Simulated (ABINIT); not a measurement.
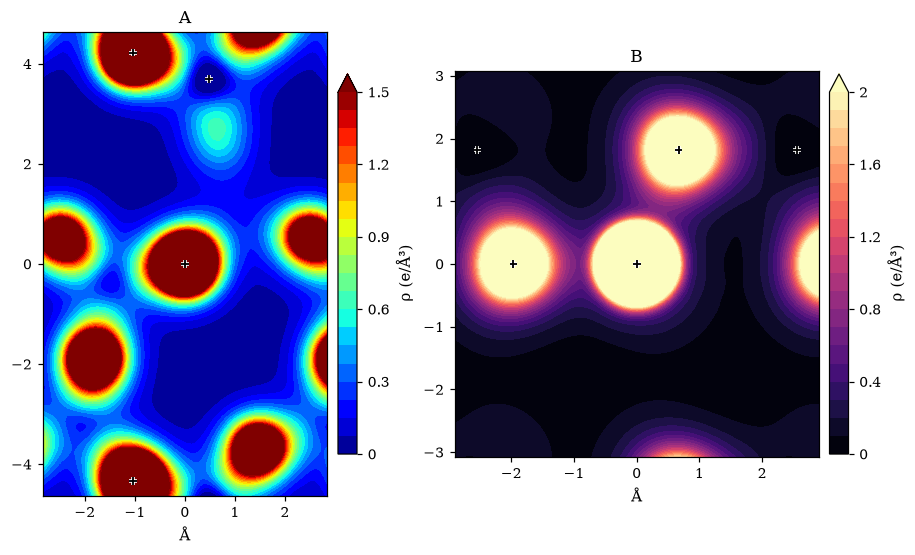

The valence electron density of 2 systems, each on a plane through atoms (crosses mark nuclei in the plane).

Computed with ABINIT 10.8.3, Kohn-Sham DFT of a periodic cell, LDA, JTH PAW LDA v2.0.

System 1: SiO2, the (011) plane of the conventional cell. Space group P4₁2₁2.

```cif
data_structure
_symmetry_space_group_name_H-M 'P 1'
_symmetry_Int_Tables_number 1
_cell_length_a 4.9820
_cell_length_b 4.9820
_cell_length_c 6.9630
_cell_angle_alpha 90.000
_cell_angle_beta 90.000
_cell_angle_gamma 90.000
_cell_volume 172.82
loop_
_atom_site_label
_atom_site_type_symbol
_atom_site_fract_x
_atom_site_fract_y
_atom_site_fract_z
_atom_site_occupancy
Si1 Si 0.79897 0.20103 0.75000 1
Si2 Si 0.70103 0.70103 0.50000 1
Si3 Si 0.20103 0.79897 0.25000 1
Si4 Si 0.29897 0.29897 0.00000 1
O1 O 0.10347 0.23989 0.82187 1
O2 O 0.26011 0.60347 0.07187 1
O3 O 0.89653 0.76011 0.32187 1
O4 O 0.73989 0.39653 0.57187 1
O5 O 0.60347 0.26011 0.92813 1
O6 O 0.76011 0.89653 0.67813 1
O7 O 0.39653 0.73989 0.42813 1
O8 O 0.23989 0.10347 0.17813 1
```

System 2: AlGaN2, the (110) plane of the conventional cell. Space group P3m1; a structure from a database of computed crystals, not necessarily the ambient phase; computed pressure about −5 GPa in this cell.

**Which map belongs to which system?**

Panel A is system 1, SiO2: the plane holds Si and O. Si–O (1.61 Å): ρ is about 1.3 e/Å³ halfway. Panel B is system 2, AlGaN2: the plane holds Ga, Al and N. Al–N (1.89 Å): ρ at the midpoint is about 0.68 e/Å³.

Run times: of two timed runs behind this (LDA band structure; inputs of 4 to 12 atoms), the shorter took 98 s of wall time and the longer 18 min, on one thread of Arm Neoverse V1 or Arm Neoverse V2. Launch command: `abinit run.abi > log 2>&1`. The hosts were shared with other jobs, which can slow a run.
